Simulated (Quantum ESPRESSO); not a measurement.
**Energy of BN along an even scaling of the cell**

System: BN (P1, 2 atoms in the cell).
Method: Kohn-Sham DFT of a periodic cell, PBE, SSSP 1.3 efficiency PBE, no spin polarisation (Quantum ESPRESSO 7.5).

The 7 runs differ only in the geometry, by an even scaling of the cell at fixed fractional positions. The structure derives from a Materials Project entry.

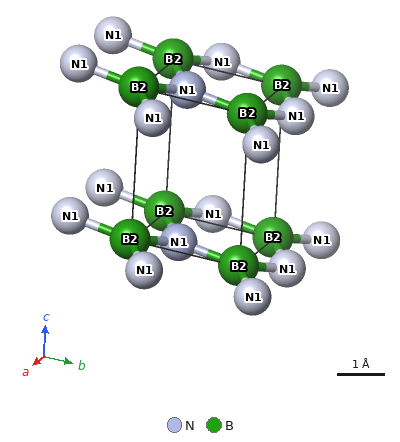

Figure 1. The structure of run 4 (ball-and-stick view of the cell of the calculation, seen slightly off an axis; neighbours outside the cell are drawn fainter; atoms are numbered from 1 in the order of the input).

## The input of run 4
```
&CONTROL
  calculation = 'scf'
  prefix = 'pwscf'
  outdir = './tmp'
  pseudo_dir = './pseudo'
  tprnfor = .true.
  tstress = .true.
  disk_io = 'low'
/
&SYSTEM
  ibrav = 0
  nat = 2
  ntyp = 2
  ecutwfc = 60
  ecutrho = 480
  nbnd = 9
  occupations = 'smearing'
  smearing = 'fd'
  degauss = 0.00367493
/
&ELECTRONS
  conv_thr = 4d-10
  electron_maxstep = 120
  mixing_beta = 0.5
/
ATOMIC_SPECIES
N     14.0070 N.pbe-n-radius_5.UPF
B     10.8100 b_pbe_v1.4.uspp.F.UPF
CELL_PARAMETERS angstrom
   2.5080409239    0.0000000000    0.0000000000
  -1.2467107647    2.1762310413    0.0000000000
  -0.6306650796   -1.0881155206    3.0225400000
ATOMIC_POSITIONS crystal
N      0.6685060000    0.3323850000    0.9849990000
B      0.9796430000    0.9834990000    0.0018060000
K_POINTS automatic
13 13 9 0 0 0
```

## File pp_density.in of run 4
```
&INPUTPP
  prefix = 'pwscf'
  outdir = './tmp'
  filplot = 'density.dat'
  plot_num = 0
/
&PLOT
  nfile = 1
  filepp(1) = 'density.dat'
  iflag = 3
  output_format = 6
  fileout = 'density.cube'
/
```

## File pp_potential.in of run 4
```
&INPUTPP
  prefix = 'pwscf'
  outdir = './tmp'
  filplot = 'potential.dat'
  plot_num = 11
/
&PLOT
  nfile = 1
  filepp(1) = 'potential.dat'
  iflag = 3
  output_format = 6
  fileout = 'potential.cube'
/
```

Command:
```bash
OMP_NUM_THREADS=1 pw.x -in pw.in > pw.out
OMP_NUM_THREADS=1 pp.x -in pp_density.in > pp_density.out
OMP_NUM_THREADS=1 pp.x -in pp_potential.in > pp_potential.out
```

Lattice vectors (Å) and fractional positions of run 4:
```
   2.508041    0.000000    0.000000
  -1.246711    2.176231    0.000000
  -0.630665   -1.088116    3.022540
N   0.668506  0.332385  0.984999
B   0.979643  0.983499  0.001806
```

Run 5 has the same physical settings and fractional positions; its lattice vectors (Å) are:
```
   2.524651    0.000000    0.000000
  -1.254967    2.190644    0.000000
  -0.634842   -1.095322    3.042557
```

## Results, with one run withheld

| run | volume per atom (Å³) | free energy per atom, from the lowest run given (meV) | pressure (GPa) | gap on the mesh (eV) |
| --- | --- | --- | --- | --- |
| 1 | 7.754 | 40.62 | 22.62 | 2.82 |
| 2 | 7.919 | 20.55 | 15.79 | 2.84 |
| 3 | 8.084 | 7.20 | 9.55 | 2.85 |
| 4 | 8.249 | 0.00 | 3.85 | 2.86 |
| 5 | 8.414 | ? | ? | ? |
| 6 | 8.579 | 1.94 | −6.09 | 2.87 |
| 7 | 8.744 | 10.16 | −10.43 | 2.88 |

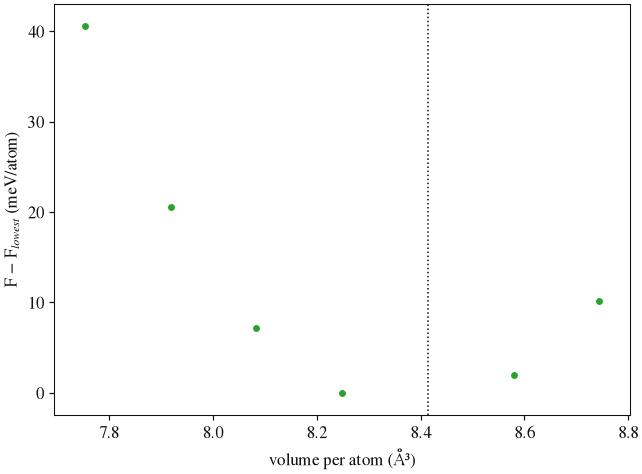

Figure 2. Free energy per atom of the runs given; the dotted line marks run 5.

Fit the runs given and predict run 5.

A cubic polynomial in V^(−2/3) (the Birch–Murnaghan form), fitted to the 6 runs given, misses them by under 0.01 meV per atom. With x = V^(−2/3) − 0.24573 Å⁻², it reads F = 1.1962 + 1723 x + 2.5547e+05 x² − 2.2836e+05 x³ (meV per atom). At run 5 it gives −1.59 meV per atom, and the run itself gives −1.59. The slope of the fit gives a pressure −dF/dV of −1.02 GPa there, and the run prints −1.35 GPa. The two needn't agree exactly: the fit is approximate, and the printed stress is taken on a finite basis. The fit has its minimum at 8.381 Å³ per atom, where V d²F/dV² gives 257 GPa. Cell shape and fractional positions are held, so this is the stiffness under even scaling; the relaxed bulk modulus wasn't computed and can be far lower in a crystal of layers, chains or molecules like this one. The gap on the mesh goes, without turning, from 2.82 eV in run 1 to 2.88 eV in run 7; run 5 has 2.87 eV. These are gaps of this functional on this mesh, which can miss the band edges; they aren't the measured gap.

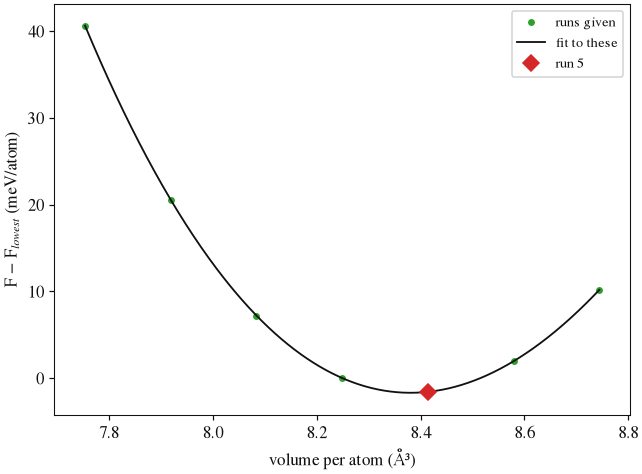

Figure 3. The fit and the withheld run.

## Some lines of the output (run 5)
```
[...]
     unit-cell volume          =     113.5556 (a.u.)^3
     number of k points=  1463  Fermi-Dirac smearing, width (Ry)=  0.0037
     total energy              =     -26.68366103 Ry
     total energy              =     -26.75273037 Ry
     total energy              =     -26.75872948 Ry
     total energy              =     -26.75927191 Ry
     total energy              =     -26.75931707 Ry
     total energy              =     -26.75932268 Ry
     total energy              =     -26.75932310 Ry
     the Fermi energy is     7.2387 ev
!    total energy              =     -26.75932310 Ry
     The total energy is F=E-TS. E is the sum of the following terms:
     Computing stress (Cartesian axis) and pressure
          total   stress  (Ry/bohr**3)                   (kbar)     P=      -13.46
```

Run times: 7 timed runs behind this (PBE single point; inputs of 2 atoms) took 2.4 to 2.6 min of wall time each (median 2.5 min), on one thread of Arm Neoverse V1. The hosts were shared, so the times are rough.
